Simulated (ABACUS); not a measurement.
# Run report: CdTe, geometry relaxation (part 2 of 2)

Continued. System: CdTe (F-43m, 2 atoms in the cell). Method: Kohn-Sham DFT of a periodic cell, BP86, SG15 ONCV 1.2 PBE, no spin polarisation (ABACUS 3.10.1); cutoff 1401.39 eV, 6×6×6 k-mesh, fermi-dirac of 0.05 eV. The structure derives from an entry of the Crystallography Open Database.

Geometry of the input (Å; fractional positions):
```
0.0000  3.2050  3.2050
3.2050  0.0000  3.2050
3.2050  3.2050  0.0000
Te 0.7500  0.7500  0.7500
Cd 0.0000  0.0000  0.0000
```

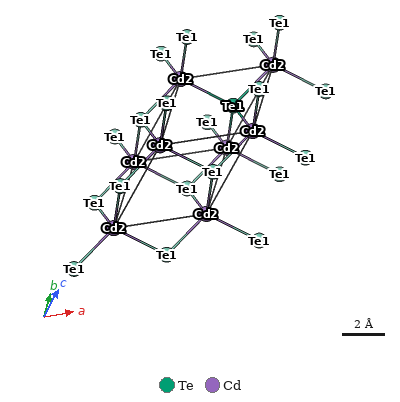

Fig. 1: The geometry at step 1 of the log (ball-and-stick view of the cell of the calculation, seen at an oblique angle; neighbours outside the cell are drawn fainter; atoms are numbered from 1 in the order of the input).

What the program printed, continued:
```
 PW ALGORITHM --------------- ION=   1  ELEC=   6--------------------------------

 Density error is 3.08283482823e-08
                          Error Threshold = 2.15650428524e-09
----------------------------------------------------------
     Energy           Rydberg                 eV
----------------------------------------------------------
 E_KohnSham     -485.9848390323      -6612.1629524524
 E_Harris       -485.9846452520      -6612.1603159360
 E_Fermi        0.6897986336         9.3851918891
----------------------------------------------------------

 PW ALGORITHM --------------- ION=   1  ELEC=   7--------------------------------

 Density error is 4.37967000081e-09
                          Error Threshold = 8.56343007842e-11
----------------------------------------------------------
     Energy           Rydberg                 eV
----------------------------------------------------------
 E_KohnSham     -485.9848390411      -6612.1629525723
 E_KS(sigma->0) -485.9848389064      -6612.1629507390
 E_Harris       -485.9847404113      -6612.1616106444
 E_band         -54.4143413080       -740.3450947059
 E_one_elec     -303.6904851531      -4131.9210264666
 E_Hartree      154.9468973388       2108.1606912292
 E_xc           -46.5728325754       -633.6558950258
 E_Ewald        -290.6684183819      -3954.7467186424
 E_entropy(-TS) -0.0000002695        -0.0000036667
 E_descf        0.0000000000         0.0000000000
 E_exx          0.0000000000         0.0000000000
 E_Fermi        0.6898169480         9.3854410693
----------------------------------------------------------

 charge density convergence is achieved
 final etot is -6612.1629526 eV
 EFERMI = 9.3854410693 eV

 STATE ENERGY(eV) AND OCCUPATIONS    NSPIN == 1
[... levels at 4 further k points ...]

------------------------------------------------------------------------------------------
 TOTAL-FORCE (eV/Angstrom)
------------------------------------------------------------------------------------------
                       Te1         0.0000000000         0.0000000000         0.0000000000
                       Cd1         0.0000000000         0.0000000000         0.0000000000
------------------------------------------------------------------------------------------

----------------------------------------------------------------
 TOTAL-STRESS (KBAR)
----------------------------------------------------------------
        42.8522436776        -0.0000000000        -0.0000000000
        -0.0000000000        42.8522436776         0.0000000000
        -0.0000000000         0.0000000000        42.8522436776
----------------------------------------------------------------
 TOTAL-PRESSURE: 42.852244 KBAR

 Largest gradient in force is 0.000000 eV/A.
 Threshold is 0.005000 eV/A.

 Largest gradient in stress is 42.852244 kbar.
 Threshold is 0.200000 kbar.

 Relaxation is not converged yet!
DIRECT COORDINATES
    atom                   x                   y                   z     mag                  vx                  vy                  vz
taud_Te1            0.7500000000        0.7500000000        0.7500000000  0.0000        0.0000000000        0.0000000000        0.0000000000
taud_Cd1            0.0000000000        0.0000000000        0.0000000000  0.0000        0.0000000000        0.0000000000        0.0000000000

                          Volume (Bohr^3) = 505.644891
                             Volume (A^3) = 74.928753

 Lattice vectors: (Cartesian coordinate: in unit of a_0)
            +0.000000           +3.346106           +3.346106
            +3.346106           +0.000000           +3.346106
            +3.346106           +3.346106           -0.000000
 Reciprocal vectors: (Cartesian coordinate: in unit of 2 pi/a_0)
            -0.149427           +0.149427           +0.149427
            +0.149427           -0.149427           +0.149427
            +0.149427           +0.149427           -0.149427

 -------------------------------------------
 STEP OF RELAXATION : 2
 -------------------------------------------

[... set-up of the moved cell ...]

 PW ALGORITHM --------------- ION=   2  ELEC=   1--------------------------------
 Notice: Threshold on eigenvalues was too large.
 hsover_error=0.360000 > DRHO=0.000479
 Origin diag ethr = 0.010000
 New diag ethr = 0.000001

 Density error is 0.000244483561
                          Error Threshold = 0.000001330905
----------------------------------------------------------
     Energy           Rydberg                 eV
----------------------------------------------------------
 E_KohnSham     -485.9900936005      -6612.2344445199
 E_Harris       -486.1768771163      -6614.7757646280
 E_Fermi        0.5372185385         7.3092331951
----------------------------------------------------------

[... 3 further cycles ...]
 PW ALGORITHM --------------- ION=   2  ELEC=   5--------------------------------

 Density error is 0.000000007066
                          Error Threshold = 0.000000000307
----------------------------------------------------------
     Energy           Rydberg                 eV
----------------------------------------------------------
 E_KohnSham     -485.9902115105      -6612.2360487676
 E_KS(sigma->0) -485.9902072446      -6612.2359907268
 E_Harris       -485.9898796499      -6612.2315335726
 E_band         -58.6129781820       -797.4704800248
 E_one_elec     -324.0831839036      -4409.3779270705
 E_Hartree      162.9701780544       2217.3230256139
 E_xc           -46.4663153328       -632.2066535905
 E_Ewald        -278.4108817967      -3787.9743776390
 E_entropy(-TS) -0.0000085318        -0.0001160816
 E_descf        0.0000000000         0.0000000000
 E_exx          0.0000000000         0.0000000000
 E_Fermi        0.5353294200         7.2835304196
----------------------------------------------------------

 charge density convergence is achieved
 final etot is -6612.23604876762 eV
 EFERMI = 7.28353041964 eV

 STATE ENERGY(eV) AND OCCUPATIONS    NSPIN == 1
[... levels at 4 further k points ...]

------------------------------------------------------------------------------------------
 TOTAL-FORCE (eV/Angstrom)
------------------------------------------------------------------------------------------
                       Te1         0.0000000000         0.0000000000         0.0000000000
                       Cd1         0.0000000000         0.0000000000         0.0000000000
------------------------------------------------------------------------------------------

----------------------------------------------------------------
 TOTAL-STRESS (KBAR)
----------------------------------------------------------------
       -10.8462708732        -0.0000000000         0.0000000000
        -0.0000000000       -10.8462708732         0.0000000000
        -0.0000000000         0.0000000000       -10.8462708732
----------------------------------------------------------------
 TOTAL-PRESSURE: -10.846271 KBAR

 Largest gradient in force is 0.000000 eV/A.
 Threshold is 0.005000 eV/A.

 Largest gradient in stress is 10.846271 kbar.
 Threshold is 0.200000 kbar.

 Relaxation is not converged yet!
DIRECT COORDINATES
    atom                   x                   y                   z     mag                  vx                  vy                  vz
taud_Te1            0.7500000000        0.7500000000        0.7500000000  0.0000        0.0000000000        0.0000000000        0.0000000000
taud_Cd1            0.0000000000        0.0000000000        0.0000000000  0.0000        0.0000000000        0.0000000000        0.0000000000

                          Volume (Bohr^3) = 489.123942
                             Volume (A^3) = 72.480604

 Lattice vectors: (Cartesian coordinate: in unit of a_0)
            +0.000000           +3.309259           +3.309259
            +3.309259           +0.000000           +3.309259
            +3.309259           +3.309259           -0.000000
 Reciprocal vectors: (Cartesian coordinate: in unit of 2 pi/a_0)
            -0.151091           +0.151091           +0.151091
            +0.151091           -0.151091           +0.151091
            +0.151091           +0.151091           -0.151091

 -------------------------------------------
 STEP OF RELAXATION : 3
 -------------------------------------------

[... set-up of the moved cell ...]

 PW ALGORITHM --------------- ION=   3  ELEC=   1--------------------------------
 Notice: Threshold on eigenvalues was too large.
 hsover_error=0.360000 > DRHO=0.000670
 Origin diag ethr = 0.010000
 New diag ethr = 0.000002

 Density error is 0.000412343906
                          Error Threshold = 0.000001862403
----------------------------------------------------------
     Energy           Rydberg                 eV
----------------------------------------------------------
 E_KohnSham     -485.9906761811      -6612.2423709359
 E_Harris       -485.7252955045      -6608.6316815953
 E_Fermi        0.5708849990         7.7672888893
----------------------------------------------------------

[... 4 further cycles ...]
 PW ALGORITHM --------------- ION=   3  ELEC=   6--------------------------------

 Density error is 0.000000001021
                          Error Threshold = 0.000000000040
----------------------------------------------------------
     Energy           Rydberg                 eV
----------------------------------------------------------
 E_KohnSham     -485.9908308462      -6612.2444752619
 E_KS(sigma->0) -485.9908289933      -6612.2444500523
 E_Harris       -485.9912160509      -6612.2497162420
 E_band         -57.5765408209       -783.3690262935
 E_one_elec     -318.9045671767      -4338.9192318274
 E_Hartree      160.9164470493       2189.3805817862
 E_xc           -46.4918776180       -632.5544463241
 E_Ewald        -281.5108293949      -3830.1513284772
 E_entropy(-TS) -0.0000037058        -0.0000504194
 E_descf        0.0000000000         0.0000000000
 E_exx          0.0000000000         0.0000000000
 E_Fermi        0.5728598952         7.7941587304
----------------------------------------------------------

 charge density convergence is achieved
 final etot is -6612.24447526194 eV
 EFERMI = 7.79415873035 eV

 STATE ENERGY(eV) AND OCCUPATIONS    NSPIN == 1
 1/4 kpoint (Cartesian) = 0.00000 0.00000 0.00000 (7799 pws)
       1     -94.543620       0.009259
       2     -55.619102       0.009259
       3     -55.619102       0.009259
       4     -55.619102       0.009259
       5     -28.402369       0.009259
       6     -28.402369       0.009259
       7     -28.402369       0.009259
       8     -28.394838       0.009259
       9     -28.394838       0.009259
      10      -3.353829       0.009259
      11      -0.558735       0.009259
      12      -0.558735       0.009259
      13      -0.558735       0.009259
      14      -0.337725       0.009259
      15      -0.337725       0.009259
      16       7.494360       0.009236
      17       7.494360       0.009236
      18       7.494360       0.009236
      19       8.033607       0.000076
      20      12.138270       0.000000
      21      12.138270       0.000000
      22      12.138270       0.000000

 2/4 kpoint (Cartesian) = 0.02518 0.02518 0.02518 (7844 pws)
       1     -94.543620       0.074074
       2     -55.619114       0.074074
       3     -55.619104       0.074074
       4     -55.619104       0.074074
       5     -28.402383       0.074074
       6     -28.402317       0.074074
       7     -28.402317       0.074074
       8     -28.394816       0.074074
       9     -28.394816       0.074074
      10      -3.267720       0.074074
      11      -0.543080       0.074074
      12      -0.543080       0.074074
      13      -0.482402       0.074074
      14      -0.338514       0.074074
      15      -0.338514       0.074074
      16       5.827341       0.074074
      17       7.295091       0.074071
      18       7.295091       0.074071
      19       9.165722       0.000000
      20      12.197171       0.000000
      21      12.449675       0.000000
      22      12.449675       0.000000

 3/4 kpoint (Cartesian) = 0.05036 0.05036 0.05036 (7873 pws)
       1     -94.543620       0.074074
       2     -55.619140       0.074074
       3     -55.619108       0.074074
       4     -55.619108       0.074074
       5     -28.402409       0.074074
       6     -28.402213       0.074074
       7     -28.402213       0.074074
       8     -28.394770       0.074074
       9     -28.394770       0.074074
      10      -3.095796       0.074074
      11      -0.515942       0.074074
      12      -0.515942       0.074074
      13      -0.335091       0.074074
      14      -0.335091       0.074074
      15      -0.241354       0.074074
      16       4.154682       0.074074
      17       6.956976       0.074074
      18       6.956976       0.074074
      19       9.317901       0.000000
      20      12.735809       0.000000
      21      12.735809       0.000000
      22      13.573717       0.000000

 4/4 kpoint (Cartesian) = 0.07555 0.07555 0.07555 (7852 pws)
       1     -94.543620       0.037037
       2     -55.619152       0.037037
       3     -55.619110       0.037037
       4     -55.619110       0.037037
       5     -28.402423       0.037037
       6     -28.402162       0.037037
       7     -28.402162       0.037037
       8     -28.394747       0.037037
       9     -28.394747       0.037037
      10      -3.011388       0.037037
      11      -0.505218       0.037037
      12      -0.505218       0.037037
      13      -0.330099       0.037037
      14      -0.330099       0.037037
      15      -0.042116       0.037037
      16       3.414439       0.037037
      17       6.808906       0.037037
      18       6.808906       0.037037
      19       9.227625       0.000000
      20      12.717663       0.000000
      21      12.717663       0.000000
      22      14.511110       0.000000

------------------------------------------------------------------------------------------
 TOTAL-FORCE (eV/Angstrom)
------------------------------------------------------------------------------------------
                       Te1         0.0000000000         0.0000000000         0.0000000000
                       Cd1         0.0000000000         0.0000000000         0.0000000000
------------------------------------------------------------------------------------------

----------------------------------------------------------------
 TOTAL-STRESS (KBAR)
----------------------------------------------------------------
        -0.1266101536         0.0000000000        -0.0000000000
         0.0000000000        -0.1266101536        -0.0000000000
         0.0000000000        -0.0000000000        -0.1266101536
----------------------------------------------------------------
 TOTAL-PRESSURE: -0.126610 KBAR

 Largest gradient in force is 0.000000 eV/A.
 Threshold is 0.005000 eV/A.

 Largest gradient in stress is 0.126610 kbar.
 Threshold is 0.200000 kbar.

 Relaxation is converged!

 --------------------------------------------
 !FINAL_ETOT_IS -6612.2444752619358042 eV
 --------------------------------------------
```

Trajectory as extended XYZ (Å, eV, eV/Å), 3 frames, from step=0 to step=2:
```
2
Lattice="0.0000 3.2050 3.2050 3.2050 0.0000 3.2050 3.2050 3.2050 0.0000" Properties=species:S:1:pos:R:3:forces:R:3 step=0 energy=-6612.16295 pressure_GPa=4.29
Te    4.8075    4.8075    4.8075    0.0000   0.0000   0.0000
Cd    0.0000    0.0000    0.0000    0.0000   0.0000   0.0000
2
Lattice="0.0000 3.3461 3.3461 3.3461 0.0000 3.3461 3.3461 3.3461 -0.0000" Properties=species:S:1:pos:R:3:forces:R:3 step=1 energy=-6612.23605 pressure_GPa=-1.08
Te    5.0192    5.0192    5.0192    0.0000   0.0000   0.0000
Cd    0.0000    0.0000    0.0000    0.0000   0.0000   0.0000
2
Lattice="0.0000 3.3093 3.3093 3.3093 0.0000 3.3093 3.3093 3.3093 -0.0000" Properties=species:S:1:pos:R:3:forces:R:3 step=2 energy=-6612.24448 pressure_GPa=-0.01
Te    4.9639    4.9639    4.9639    0.0000   0.0000   0.0000
Cd    0.0000    0.0000    0.0000    0.0000   0.0000   0.0000
```

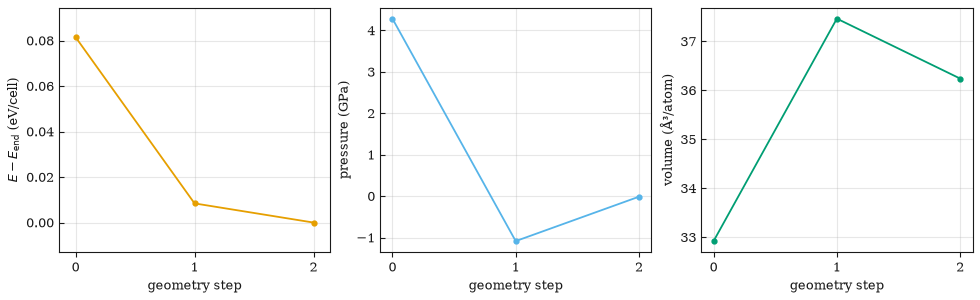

Fig. 2: Progress of the relaxation, step by step (steps are counted from 0).

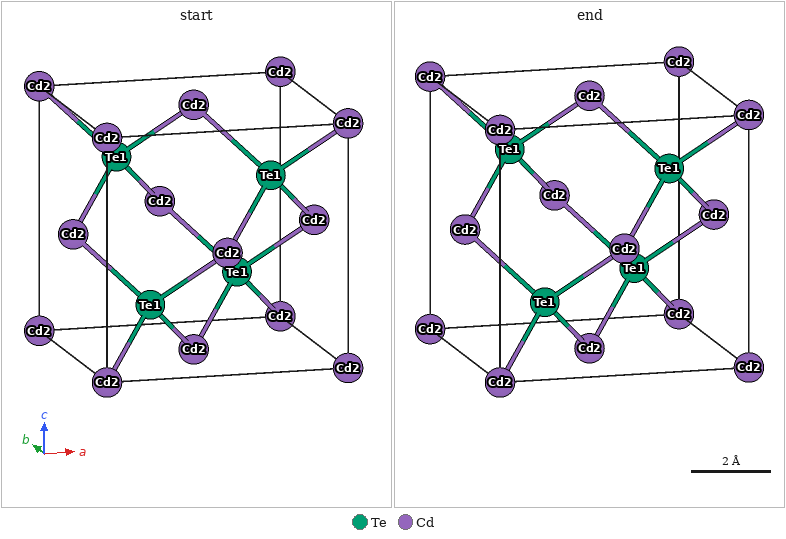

Fig. 3: Before (left) and after (right) the relaxation, at one scale (ball-and-stick view of the cell 4 times as large as that of the calculation, set on its symmetry axes, seen slightly off an axis). The atoms keep their places relative to the cell (all moves are under 0.005 Å). Cell: a = b = c 6.410 → 6.619 Å (+3.3 %). Volume +10.1 %. Distances before and after: Te1–Cd2 2.776 → 2.866 Å. The space group stays F-43m (No. 216). The energy falls by 81.5 meV per cell of the calculation in 2 geometry steps. All forces vanish by symmetry, so only the cell relaxes. Pressure: 4.29 GPa at the start and −0.01 GPa at the end. (Atoms are counted from 1 in the order of the input.)

Key numbers:

| quantity | value |
| --- | --- |
| outcome | converged |
| space group (tolerance 0.01 Å) | F-43m (216) |
| electrons treated | 36 |
| free energy | −6612.2445 eV |
| Fermi energy | 7.794 eV |
| gap on the k-point mesh | 0.54 eV |
| pressure | −0.01 GPa |
| final volume | 72.48 Å³ |
| largest force (length of the vector) at the end | under 0.001 eV/Å |
| final cell | a = 4.680 Å, b = 4.680 Å, c = 4.680 Å, α = 60.00°, β = 60.00°, γ = 60.00° |
| hardware | 4 threads of Intel Xeon @ 2.50GHz (Skylake/Cascade Lake), 16 GiB of memory available, shared host |
